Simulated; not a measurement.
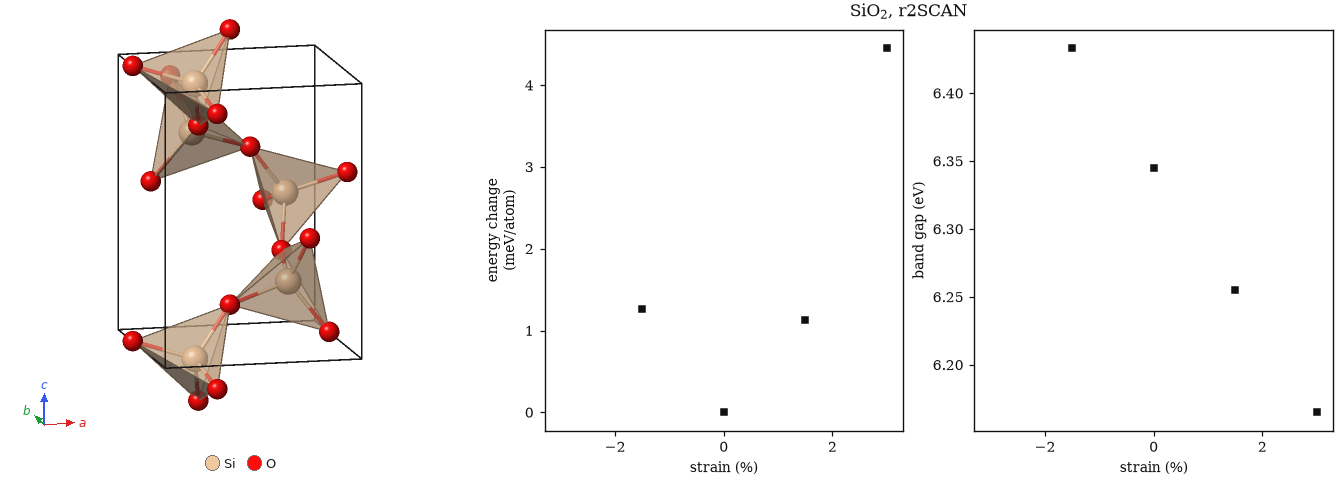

Plotted: energy change and band gap against strain for SiO₂, space group P4_32_12 (No. 96). The cell is drawn beside the plot.

Structure:
```yaml
crystal:
  lattice:
    - [4.98158, 0.00000, 0.00000]
    - [0.00000, 4.98158, 0.00000]
    - [0.00000, 0.00000, 6.92070]
  atoms:
    - { symbol: Si, position: [0.19782, 0.19782, 0.00000] }
    - { symbol: Si, position: [0.30218, 0.69782, 0.75000] }
    - { symbol: Si, position: [0.69782, 0.30218, 0.25000] }
    - { symbol: Si, position: [0.80218, 0.80218, 0.50000] }
    - { symbol: O, position: [0.60871, 0.73828, 0.68115] }
    - { symbol: O, position: [0.39129, 0.26172, 0.18115] }
    - { symbol: O, position: [0.73828, 0.60871, 0.31885] }
    - { symbol: O, position: [0.23828, 0.89129, 0.93115] }
    - { symbol: O, position: [0.26172, 0.39129, 0.81885] }
    - { symbol: O, position: [0.10871, 0.76172, 0.56885] }
    - { symbol: O, position: [0.89129, 0.23828, 0.06885] }
    - { symbol: O, position: [0.76172, 0.10871, 0.43115] }
```

How it was computed, with an electronic-structure code: energy, stress and cell of a relaxed crystal along a series of strains, atoms and what the cell freedom names relaxed within the symmetry; plane waves with PAW datasets, Γ-centred k mesh; energies extrapolated to zero smearing. Level: r2SCAN, no spin polarisation.

- wave cutoff: 500 eV
- k mesh: 6×6×4
- occupations: Gaussian
- smearing width: 0.02 eV
- strain kind: biaxial in the ab plane
- cell freedom: length and tilt of c free

The point at strain −3.0 % is left out of the plot. What does the calculation give there?

```json
{"strain (%)": "-3.0", "energy change (meV/atom)": "5.15", "band gap (eV)": "6.515"}
```

Wall times with 12 atoms in the input: r2SCAN single point, 18 s on 2 threads of Arm Neoverse V2; r2SCAN cell relaxation (4 runs), 1.8 to 2.3 min each on 2 threads of virtual AMD Turin (Zen 5). Launch command: `dft run input.yaml --threads 2 --pin off --max-ram 5120MiB --backend cpu --events-out ev --progress --plain --runs-dir out`. Each time covers all that its run computed. The hosts were shared, and the program was a development build.
